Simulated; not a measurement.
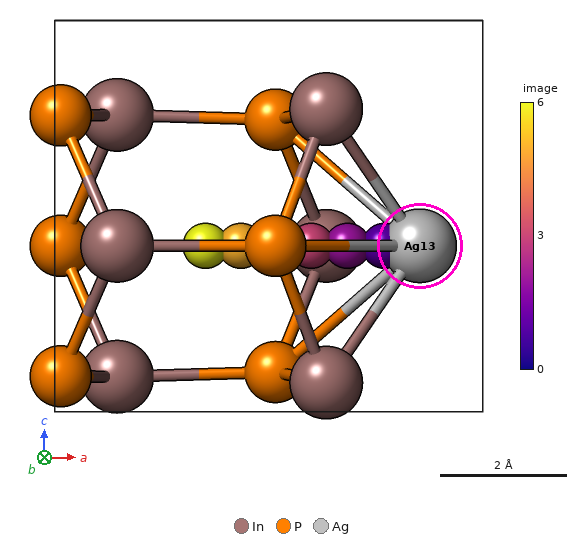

A search for the minimum-energy path of a defect cell of composition In6AgP6 (cell charge +1) (13 atoms in the cell) by the nudged elastic band. Images are numbered from 0 (start) to 6 (end). The start is drawn whole; smaller spheres mark the moving atoms (Ag) in the later images, joined by lines and coloured by the number of the image. Style: ball-and-stick. Shown: the simulation cell (origin moved), along the b axis. The moving atom is ringed, with any periodic copies. Bonds to atoms that aren't drawn are left out.

Theory: DFT PBEsol, scalar-relativistic, plane waves, PAW. Settings: plane-wave cutoff 420 eV; k-point mesh 2 × 2 × 2; Gaussian smearing 0.02 eV; 5 movable images; climbing image.

**What moves, how far, and at what cost in energy?**

The Ag atom travels furthest, 3.41 Å from end to end, along −a, on a straight line. At the highest image its nearest neighbour (P) is 2.44 Å away, against 2.64 Å at the start, and the surrounding atoms stand up to 0.19 Å off the mean of their end positions. The two ends have the same energy, and the highest point, image 3, lies 0.47 eV above the start. The band converged in 4 iterations. The largest component of the band force went from 2.6 to 0.018 eV/Å. The climbing image converged on the top of the path. Its curvatures weren't checked.

Limits of the set-up: the periodic images lie only 6.8 Å apart, so the values are limited by the cell's size; the cell is charged, on a uniform background, and energies carry no finite-size correction.

Cost: 3.1 min on 4 threads of Intel(R) Xeon(R) Processor @ 2.50GHz (Skylake/Cascade Lake), with other jobs on the host, peak memory 1.7 GiB.
